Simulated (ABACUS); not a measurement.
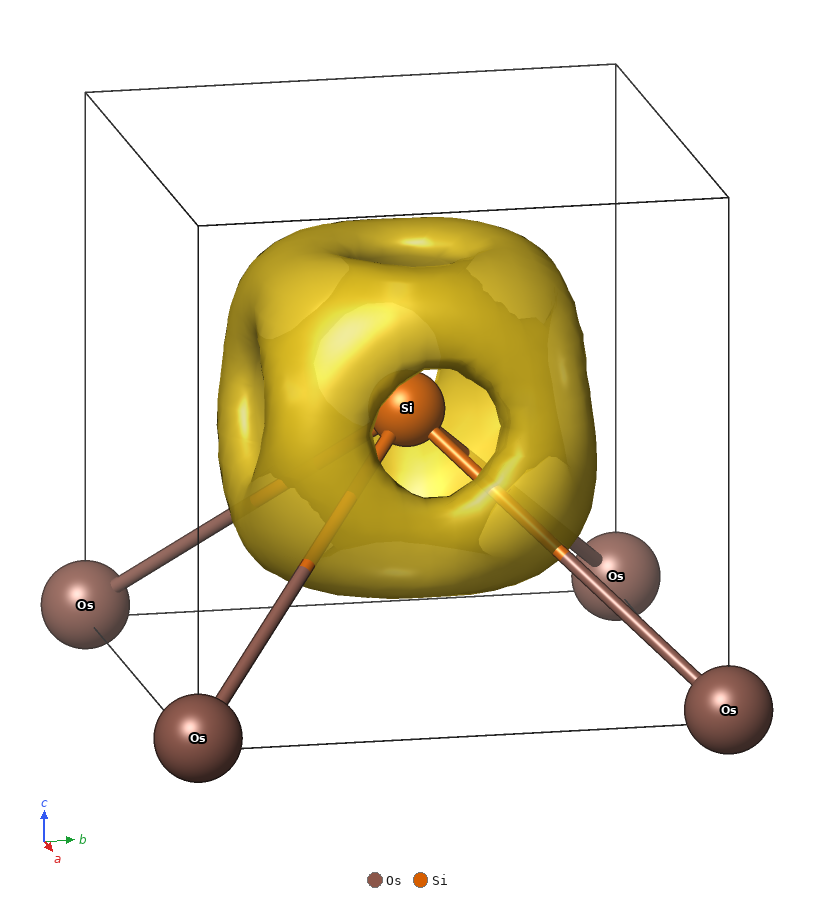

*SiOs. Isosurface of the ELF at 0.55 (yellow), seen slightly off an axis. Only the valence region is drawn (cores and ρ < 0.01 e/Å³ removed). Sticks mark near contacts.*

Space group P4mm (the symbol depends on the tolerance); a structure from a database of computed crystals, not necessarily the ambient phase; changed on purpose from its base cell (atoms moved at random by about 0.05 A); not relaxed (largest force 0.4 eV/Å); computed pressure about 7 GPa in this cell.

The calculation used ABACUS 3.10.1, Kohn-Sham DFT of a periodic cell, PBE, PseudoDojo NC SR 0.4.1 PBE standard.

In a pseudopotential calculation such maps are meaningful between the atoms, not at the nuclei.

> Where are the electrons localised?

The ELF exceeds this value in one region wrapped around Si (its valence shell), counted in one cell of 2 atoms. Any copies at cell faces, edges or corners count once. Along the contacts the grid gives the following. Si–Os (2.50 Å): the ELF peaks at about 0.70 in the valence shell of Si, 0.9 Å from its nucleus, and is about 0.50 at the midpoint. Si–Os (2.59 Å): the ELF peaks at about 0.65 in the valence shell of Si, 0.9 Å from its nucleus, and is about 0.45 at the midpoint.

The PBE single point behind this (2 atoms in its input) took 20 s (wall time) on 4 MPI ranks of Intel Xeon 6975P-C (Granite Rapids). Command: `OMP_NUM_THREADS=1 mpirun -np 4 abacus > log`. The host was shared with other jobs.
